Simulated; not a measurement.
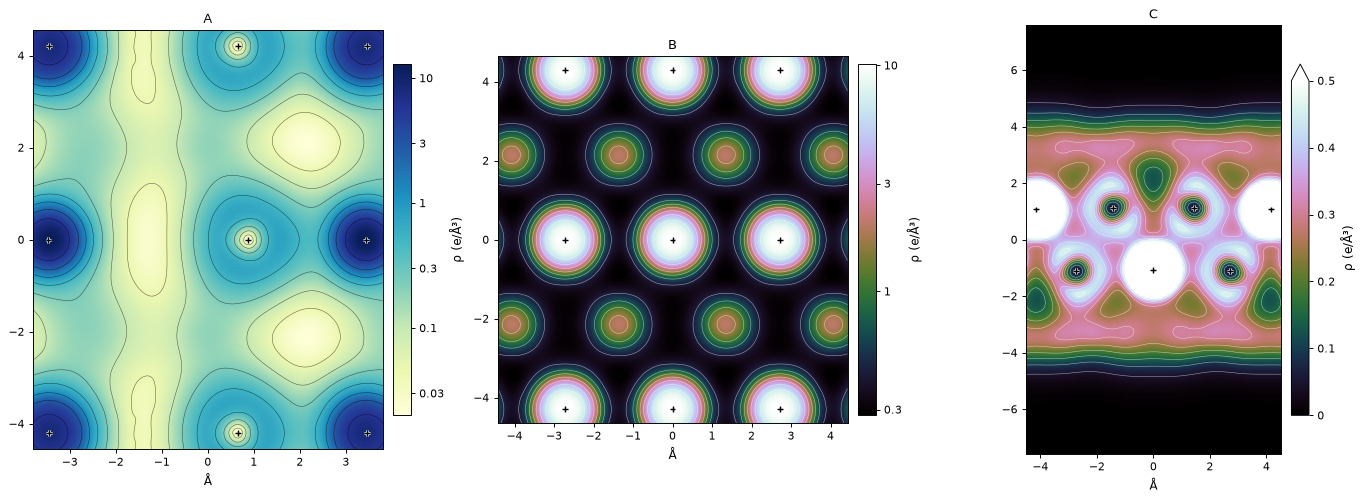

The valence pseudo-density of 3 systems, each on a plane through atoms (crosses mark nuclei in the plane).

All numbers below come from an electronic-structure code, DFT PBE, scalar-relativistic, plane waves, PAW.

System 1: TaSi$_{2}$ (slab), the (110) plane of the calculation cell, a cut from vacuum to vacuum. 

```
CELL_PARAMETERS angstrom
4.80571 0.00000 0.00000
-2.40285 4.16186 0.00000
0.00000 0.00000 21.59735
ATOMIC_POSITIONS crystal
Ta 0.50000 0.50000 0.34987
Si 0.17213 0.82688 0.34347
Si 0.82787 0.17312 0.34347
Ta 0.00000 0.50000 0.45055
Si 0.68361 0.83783 0.44802
Si 0.31639 0.16217 0.44802
Ta 0.50000 0.00000 0.54945
Si 0.83783 0.68361 0.55198
Si 0.16217 0.31639 0.55198
Ta 0.50000 0.50000 0.65013
Si 0.17312 0.82787 0.65653
Si 0.82688 0.17213 0.65653
```

System 2: In$_{7}$BiP$_{8}$ (cell with a defect), the (011̄) plane of the calculation cell. 

```cif
data_structure
_symmetry_space_group_name_H-M 'P 1'
_symmetry_Int_Tables_number 1
_cell_length_a 6.9051
_cell_length_b 8.4126
_cell_length_c 8.4126
_cell_angle_alpha 120.000
_cell_angle_beta 90.000
_cell_angle_gamma 90.000
_cell_volume 423.21
loop_
_atom_site_label
_atom_site_type_symbol
_atom_site_fract_x
_atom_site_fract_y
_atom_site_fract_z
_atom_site_occupancy
Bi1 Bi 0.49981 0.16667 0.33333 1
In1 In 0.49834 0.66777 0.33554 1
In2 In 0.49834 0.16446 0.83223 1
In3 In 0.49834 0.66777 0.83223 1
In4 In 0.00164 0.33658 0.16342 1
In5 In 0.00164 0.82685 0.16342 1
In6 In 0.00164 0.33658 0.67315 1
In7 In 0.99975 0.83333 0.66667 1
P1 P 0.09367 0.16667 0.33333 1
P2 P 0.12754 0.66772 0.33545 1
P3 P 0.12754 0.16455 0.83228 1
P4 P 0.12754 0.66772 0.83228 1
P5 P 0.63255 0.34335 0.15665 1
P6 P 0.63255 0.81330 0.15665 1
P7 P 0.63255 0.34335 0.68670 1
P8 P 0.62656 0.83333 0.66667 1
```

System 3: Ru, the (100) plane of the conventional cell. Space group P6₃/mmc; computed without spin polarisation.

> Which map belongs to which system?

Panel A is system 2, In$_{7}$BiP$_{8}$: the plane holds Bi, In and P. In–P (2.56 Å): the density is about 0.44 e/Å³ at the midpoint. Panel B is system 3, Ru: the plane holds Ru. Ru–Ru (2.72 Å): ρ at the midpoint is about 0.38 e/Å³. Panel C is system 1, TaSi$_{2}$: the plane holds Ta and Si. Ta–Si (2.62 Å): the density is about 0.38 e/Å³ at the midpoint.

Wall time of the runs: PBE single point (2 atoms), 51 s on one thread; PBE relaxation (2 runs, 12 to 16 atoms), 88 s to 25 min each on 1 to 4 threads. They ran on Intel Xeon at 2.5 GHz (Skylake/Cascade Lake). Launch command of the longest: `dft run input.yaml --threads 1 --pin off --max-ram 2560MiB --backend cpu --events-out ev --progress --plain --runs-dir out`. Each time covers all that its run computed. The hosts were shared with other jobs. The program was a development build.
